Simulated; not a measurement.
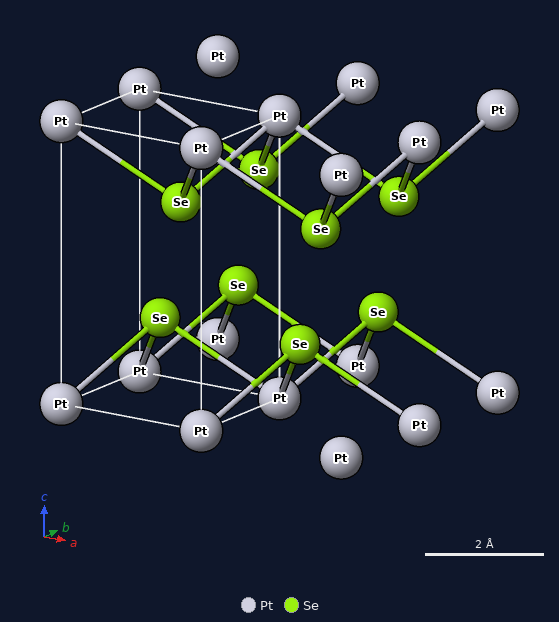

Figure 1. The input geometry (ball-and-stick view of the cell of the calculation, repeated 2 × 2 × 1, seen slightly off an axis). An atom can appear more than once, as a periodic image.

PtSe$_{2}$: geometry relaxation

The run: geometry relaxation of PtSe$_{2}$ (3 atoms in the cell). Method and program: DFT PBEsol, scalar-relativistic, plane waves, PAW, no spin polarisation.

The structure derives from a Materials Project entry.

### Log
```
Engine: dft, aarch64-unknown-linux-gnu
Pseudopotentials: kind: paw
Pseudopotential: Pt, paw, valence charge 18, recommended cutoff 420 eV (normal), Pt.paw
Pseudopotential: Se, paw, valence charge 16, recommended cutoff 420 eV (normal), Se.paw
Functional definition: PBEsol
  exchange = pbesol_x
  correlation = pbesol_c
Crystal: 3 atoms, lattice volume = 59.588 Å³
Basis set: ecut = 420 eV, 1169 PW (Γ), exchange–correlation on 54×54×72 points (8 copies of the dense FFT grid, shifted against one another)
Bands: 30, of which v1, the nominal top of the filled ones, is band 25 counted from 1 (24 counted from 0)
Symmetry: 12 space group operations
Space group: P-3m1 (ITA 164), of the structure as read, at distance tolerance 3.9e-5 Å
k-points: 162 of 1440
Non-local potential: Pt, projectors of the file, l = 0: 3, l = 1: 2, l = 2: 2, l = 3: 1
Non-local potential: Se, projectors of the file, l = 0: 2, l = 1: 2, l = 2: 3, l = 3: 1
PAW form: soft (Blöchl's): semilocal exchange-correlation on the pseudo side does not see the compensation charge
PAW frozen core: Pt, regenerated for the run's functional, and the local potential with it (the file was generated under x = pbe(κ = 0.804, μ = 0.2195149727645171), c = pbe(β = 0.06672455060314922))
PAW frozen core: Se, regenerated for the run's functional, and the local potential with it (the file was generated under x = pbe(κ = 0.804, μ = 0.2195149727645171), c = pbe(β = 0.06672455060314922))
PAW one-centre angular grid: Pt, 590 points (default); XC on 64 Gauss nodes
PAW one-centre angular grid: Se, 590 points (default); XC on 64 Gauss nodes
Initial density: superposition of atomic densities (neutral atoms: chi_scale 0, normalization atom), corrected by the library's trained network
Initial wavefunctions: pseudopotential atomic-orbital guess
Functional: x = pbesol(κ = 0.804, μ = 0.12345679012345678), c = pbesol(β = 0.046)
SCF iter   1: F=—  HF=-23233.471114 eV  |F-HF|=—  |Δ(HF+E_count)|=         —  Δρ=3.65e-3  dr2=8.25e-3  ethr=1.77e-3  ⟨swp⟩=5.4  Hψ=18606  notcnv=0
preconditioner: auto → LDOS  [metal: Δε(μ)=0.037 eV  Ē_g=10.073 eV  σ=0.100 eV  W_gap=0.20  n_scr=22 (ndim 8)  ℏωp=22.6 eV  f_vac=0.026  D(μ)=0.86/eV (n_scr^D=2)  β→1.0]
SCF iter   2: F=—  HF=-23233.472201 eV  |F-HF|=—  |Δ(HF+E_count)|=   1.09e-3  Δρ=2.25e-3  dr2=3.33e-3  ethr=1.65e-5  ⟨swp⟩=2.0  Hψ=10539  notcnv=0  defer=103
SCF iter   3: F=—  HF=-23233.470579 eV  |F-HF|=—  |Δ(HF+E_count)|=   1.62e-3  Δρ=3.38e-4  dr2=8.84e-5  ethr=6.65e-6  ⟨swp⟩=2.0  Hψ=8635  notcnv=0  defer=103
SCF iter   4: F=—  HF=-23233.470561 eV  |F-HF|=—  |Δ(HF+E_count)|=   1.81e-5  Δρ=9.73e-5  dr2=7.62e-6  ethr=1.77e-7  ⟨swp⟩=2.0  Hψ=7407  notcnv=0  defer=103
SCF iter   5: F=—  HF=-23233.470562 eV  |F-HF|=—  |Δ(HF+E_count)|=   6.30e-7  Δρ=1.97e-5  dr2=1.71e-7  ethr=1.52e-8  ⟨swp⟩=2.0  Hψ=6290  notcnv=0  defer=103
SCF iter   6: F=-23233.470562 eV  HF=-23233.470562 eV  |F-HF|=3.82e-9  |Δ(HF+E_count)|=   1.20e-7  Δρ=5.67e-6  dr2=1.91e-8  ethr=2.00e-10  ⟨swp⟩=10.2  Hψ=33596  notcnv=0
SCF 1 converged in 6 iterations: F = -23233.470562 eV  dr2 = 1.91e-8
  greatest PAW one-centre occupation: 1.000 electrons in one spin orbital (limit 2), on the Pt atom at site 0 (counted from 0), in its partial waves of l = 0
relax step   1: F+E_penalty+E_count = -23233.47056206 eV  Δ(F+E_penalty+E_count) = +0.000e0 eV  max|allowed force component| = 1.039e-3 eV/Å  Δτ_max = 0.0000 Å  P = -0.005 GPa  Ω = 59.588 Å³  (6 SCF iters, dr2 threshold 1.00e-7 eV, accepted)
Initial density: handed on by an earlier stage of this run
Initial wavefunctions: pseudopotential atomic-orbital guess (no wavefunctions were taken with the density)
iter 1 solved again at ethr=9.31e-8 eV; its pass at ethr=3.10e-3 eV (dr2=4.65e-5 eV) is discarded
SCF iter   1: F=—  HF=-23233.470564 eV  |F-HF|=—  |Δ(HF+E_count)|=         —  Δρ=5.55e-6  dr2=1.83e-8  ethr=9.31e-8  ⟨swp⟩=3.0  Hψ=30149  notcnv=0
preconditioner: auto → LDOS  [metal: Δε(μ)=0.031 eV  Ē_g=10.079 eV  σ=0.100 eV  W_gap=0.17  n_scr=22 (ndim 8)  ℏωp=22.6 eV  f_vac=0.020  D(μ)=0.88/eV (n_scr^D=2)  β→1.0]
SCF iter   2: F=—  HF=-23233.470562 eV  |F-HF|=—  |Δ(HF+E_count)|=   2.34e-6  Δρ=3.03e-6  dr2=7.35e-9  ethr=3.66e-11  ⟨swp⟩=2.5  Hψ=9040  notcnv=0
SCF iter   3: F=—  HF=-23233.470562 eV  |F-HF|=—  |Δ(HF+E_count)|=   2.40e-9  Δρ=8.17e-7  dr2=6.79e-10  ethr=1.47e-11  ⟨swp⟩=2.0  Hψ=8337  notcnv=0
SCF iter   4: F=—  HF=-23233.470562 eV  |F-HF|=—  |Δ(HF+E_count)|=  5.46e-11  Δρ=2.13e-7  dr2=3.93e-11  ethr=1.36e-12  ⟨swp⟩=2.0  Hψ=6380  notcnv=0
SCF iter   5: F=-23233.470562 eV  HF=-23233.470562 eV  |F-HF|=3.64e-12  |Δ(HF+E_count)|=  3.64e-12  Δρ=3.56e-8  dr2=4.58e-13  ethr=1.00e-12  ⟨swp⟩=5.0  Hψ=20698  notcnv=0
SCF 2 converged in 5 iterations: F = -23233.470562 eV  dr2 = 4.58e-13
relax step   2: F+E_penalty+E_count = -23233.47056207 eV  Δ(F+E_penalty+E_count) = -9.222e-9 eV  max|allowed force component| = 1.026e-3 eV/Å  Δτ_max = 0.0000 Å  P = -0.005 GPa  Ω = 59.588 Å³  stress off target by 2.55e-2 GPa  SCF on the basis re-selected at this cell (its energy is not comparable with the rows above)  (5 SCF iters)
```

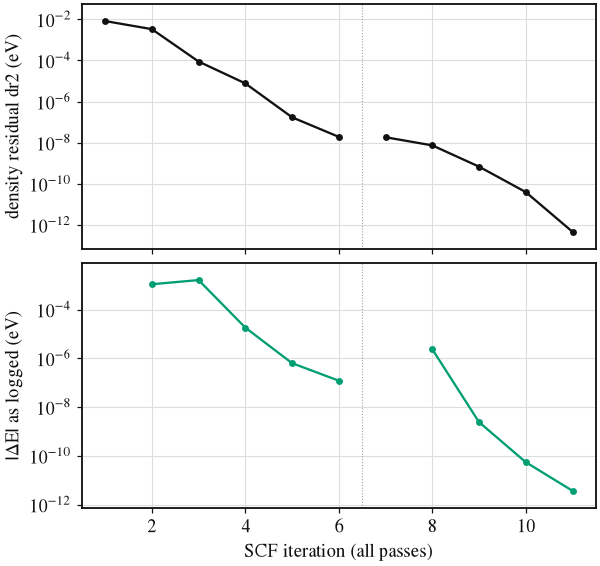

Figure 2. Convergence of the self-consistent field: density residual dr2 and size of the energy change against the SCF iteration. The dotted lines part the SCF passes of the relaxation: geometry steps, rejected trials and re-solves on a re-selected basis. The passes take 6 and 5 iterations.

```
basis re-selected at this cell: Δ(F+E_penalty+E_count) = -9.222e-9 eV, ΔP = -0.000 GPa vs the last step (what re-selecting the basis moved, of the pressure what is left beyond the Pulay correction that the steps carried, after the strain that the cell walked since its last selection, with what the two solves' SCF thresholds leave and, on support functions, any second-order correction that the steps lacked; it is no measure of the basis error at this ecutwfc). This SCF's stress stands 2.55e-2 GPa from its target on what of the cell is left free (relax.cell.stress_tol is 5.00e-2 GPa) and its largest allowed force component is 1.03e-3 eV/Å (relax.f_tol is 5.00e-3 eV/Å): within both
SCF converged after 5 iterations
Free energy (F): -23233.470562 eV
Harris-Foulkes:  -23233.470562 eV  (|F-HF|=3.64e-12)
Internal energy: -23233.466165 eV  (E = F + TS)
E sigma→0 (E₀):  -23233.468364 eV
Entropy (-TS):   -0.004397 eV (-1.466 meV/atom)
Fermi energy:    13.475272 eV
--- Per-component energies (eV) ---
  E_band       = -947.995943
  E_kinetic    = 874.610053
  E_local      = -6551.470932  (includes V_loc(G=0)·N_el)
  E_nonlocal   = -980.516639
  E_hartree    = 3033.719534
  E_xc         = -467.324179
  E_vxc        = -499.086521  (∫ρ·V_xc dr)
  E_paw        = -13053.770124  (= ΣΔE_a)
  E_vpaw       = 141.030029  (= ΣTr[D̂ρ^β])
  E_aug_tail   = -0.001030  (compensation charges beyond the density's cutoff)
  E_ewald      = -6091.016731
  E_core_change = 2.303882  (= ΣΔE_core)
  E_smearing   = -0.004397  (= −TS)
  E_closure    = -0.000000  (closes the sum)
  Σ components = -23233.470562   (vs F -23233.470562, Δ=0.00e0)
--- Forces (eV/Å), atoms counted from 1 ---
  atom   1  Pt     0.00000000    -0.00000000     0.00000000
  atom   2  Se     0.00000000     0.00000000    -0.00102635
  atom   3  Se     0.00000000    -0.00000000     0.00102635
  max |Σ_I F_I| component: 3.47e-18 eV/Å
--- Stress (GPa, compression-positive) ---
        0.004689      -0.000000       0.000000
       -0.000000       0.004689      -0.000000
        0.000000      -0.000000      -0.025459
  P = ⅓ Tr σ = -0.0054 GPa (-0.054 kbar)
--- Band table (eV; the first three rows and the last of 162) ---
  k-point 0: bands = ["-85.9629", "-40.1748", "-40.1748", "-40.0779", "-35.1036", "-35.1036", "-35.1010", "-35.1010", "-35.0940", "-35.0940", "-35.0887", "-35.0887", "-35.0868", "-35.0864", "-2.2468", "0.8204", "6.2869", "7.1251", "7.1251", "9.6073", "9.6073", "10.9876", "12.4444", "12.4444", "14.1977", "14.6676", "14.6676", "16.7461", "17.5270", "20.6911"]
  k-point 1: bands = ["-85.9629", "-40.1748", "-40.1748", "-40.0779", "-35.1035", "-35.1035", "-35.1010", "-35.1010", "-35.0939", "-35.0939", "-35.0888", "-35.0888", "-35.0869", "-35.0864", "-2.2003", "0.6976", "6.4517", "7.1331", "7.1331", "9.6019", "9.6019", "10.9807", "12.3703", "12.3703", "13.8884", "14.7805", "14.7805", "16.8523", "17.8230", "20.6519"]
  k-point 2: bands = ["-85.9629", "-40.1748", "-40.1748", "-40.0779", "-35.1033", "-35.1033", "-35.1011", "-35.1011", "-35.0936", "-35.0936", "-35.0892", "-35.0892", "-35.0870", "-35.0863", "-2.0635", "0.3774", "6.8925", "7.1543", "7.1543", "9.5883", "9.5883", "10.9523", "12.1962", "12.1962", "13.2037", "15.0647", "15.0647", "17.1595", "18.4666", "20.5306"]
  k-point 161: bands = ["-85.9627", "-40.1811", "-40.1811", "-40.0773", "-35.1023", "-35.1023", "-35.1022", "-35.1016", "-35.0920", "-35.0917", "-35.0916", "-35.0916", "-35.0860", "-35.0860", "-0.1489", "-0.1489", "6.9850", "6.9850", "7.3617", "9.0812", "9.1058", "9.1058", "9.9594", "10.9821", "10.9821", "15.7395", "15.7395", "20.0464", "20.9831", "20.9890"]
--- Relaxed structure (1 steps of the walk, 1 accepted, 1 SCFs on fresh bases) ---
  F+E_penalty+E_count = -23233.47056207 eV   max|allowed force component| = 1.026e-3 eV/Å   (the final SCF, on the basis selected at the relaxed cell)
  cell:  # Å, volume = 59.5880 Å³
    - [3.7593610434104074, 0.0, 0.0]
    - [-1.8796805217052037, 3.255702165590987, 0.0]
    - [0.0, 0.0, 4.8685550586]
  atoms:
    - { symbol: Pt, position: [0.0, 0.0, 0.0] }
    - { symbol: Se, position: [0.6666666666666666, 0.3333333333333333, 0.7393682789] }
    - { symbol: Se, position: [0.3333333333333333, 0.6666666666666666, 0.2606317211] }
```

### Trajectory as extended XYZ (Å, eV, eV/Å), 2 frames, from step=1 to step=2
```
3
Lattice="3.7594 0.0000 0.0000 -1.8797 3.2557 0.0000 0.0000 0.0000 4.8686" Properties=species:S:1:pos:R:3:forces:R:3 step=1 energy=-23233.47056 pressure_GPa=-0.01
Pt    0.0000    0.0000    0.0000    0.0000   0.0000   0.0000
Se    1.8797    1.0852    3.5997    0.0000   0.0000  -0.0010
Se    0.0000    2.1705    1.2689    0.0000   0.0000   0.0010
3
Lattice="3.7594 0.0000 0.0000 -1.8797 3.2557 0.0000 0.0000 0.0000 4.8686" Properties=species:S:1:pos:R:3:forces:R:3 step=2 energy=-23233.47056 pressure_GPa=-0.01
Pt    0.0000    0.0000    0.0000    0.0000   0.0000   0.0000
Se    1.8797    1.0852    3.5997    0.0000   0.0000  -0.0010
Se    0.0000    2.1705    1.2689    0.0000   0.0000   0.0010
```

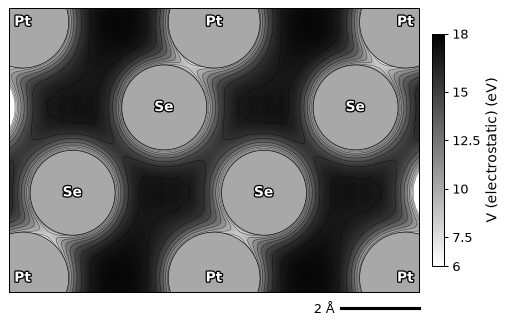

Figure 3. Electrostatic potential (local pseudopotential plus Hartree) felt by an electron on the (110) plane of the conventional cell. Grey discs, where drawn, cover atomic cores. Atoms in the plane: Pt and Se. Outside the cores the potential energy rises away from the atoms and is highest about 2.4 Å from the nearest atoms; outside the discs it spans about 11 eV, and its zero is arbitrary. In a PAW calculation such maps are meaningful between the atoms, not at the nuclei.

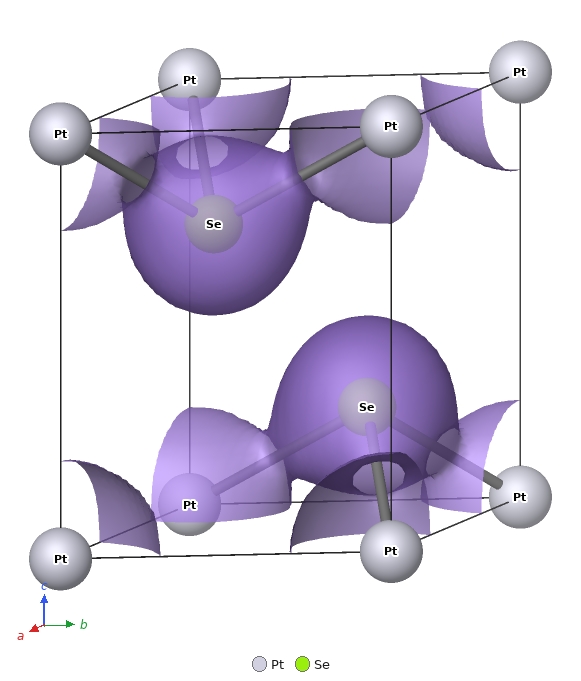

Figure 4. Isosurface of the valence electron density at 0.5 e/Å³ (purple), seen slightly off an axis. Sticks mark near contacts. The outline is the cell set on symmetry axes. At this value the density is joined into sheets; it holds about 85 % of the electrons treated as valence (semicore included). On the grid the lowest density along these lines, outside the cores, is 0.58 e/Å³ (Pt–Se, 2.51 Å).

This output came from the following input.

### The input
```yaml
crystal:
  lattice:
    - [3.7593610434, 0.0, 0.0]
    - [-1.8796805217, 3.2557021656, 0.0]
    - [0.0, 0.0, 4.8685550586]
  atoms:
    - { symbol: Pt, position: [0.0, 0.0, 0.0] }
    - { symbol: Se, position: [0.6666666667, 0.3333333333, 0.7393682789] }
    - { symbol: Se, position: [0.3333333333, 0.6666666667, 0.2606317211] }
basis:
  ecutwfc: 420
kpoints:
  mp_grid: { grid: [12, 12, 10] }
hamiltonian:
  xc: pbesol
scf:
  occupations: { method: gaussian, width: 0.1 }
output:
  forces: true
  stress: true
  eigenvalues: true
  write_density: true
  write_potential: true
  elf: true
  volumetric_format: npy
relax:
  adjacent_minimum: "off"
  f_tol: 0.005
  max_steps: 80
  cell: { stress_tol: 0.05 }
```

Command:
```bash
dft run input.yaml --threads 2 --pin off --max-ram 5120MiB --backend cpu --events-out ev --progress --plain --runs-dir out
```

### Key numbers

```json
{"quantity": "outcome", "value": "converged"}
{"quantity": "space group (tolerance 0.01 Å)", "value": "P-3m1 (164)"}
{"quantity": "electrons treated", "value": "50"}
{"quantity": "free energy", "value": "−23233.4706 eV"}
{"quantity": "Fermi energy", "value": "13.475 eV"}
{"quantity": "gap on the k-point mesh", "value": "none (metallic)"}
{"quantity": "pressure", "value": "−0.01 GPa"}
{"quantity": "final volume", "value": "59.59 Å³"}
{"quantity": "largest force (length of the vector) at the end", "value": "0.001 eV/Å"}
{"quantity": "final cell", "value": "a = 3.759 Å, b = 3.759 Å, c = 4.869 Å, α = 90.00°, β = 90.00°, γ = 120.00°"}
{"quantity": "hardware", "value": "2 threads of Arm Neoverse V1, 24 GiB of memory available, shared host"}
{"quantity": "wall time", "value": "17 s (CPU time 33 s)"}
{"quantity": "peak memory", "value": "0.52 GiB"}
```

### Remarks

Spin–orbit coupling is left out, which matters for Pt.
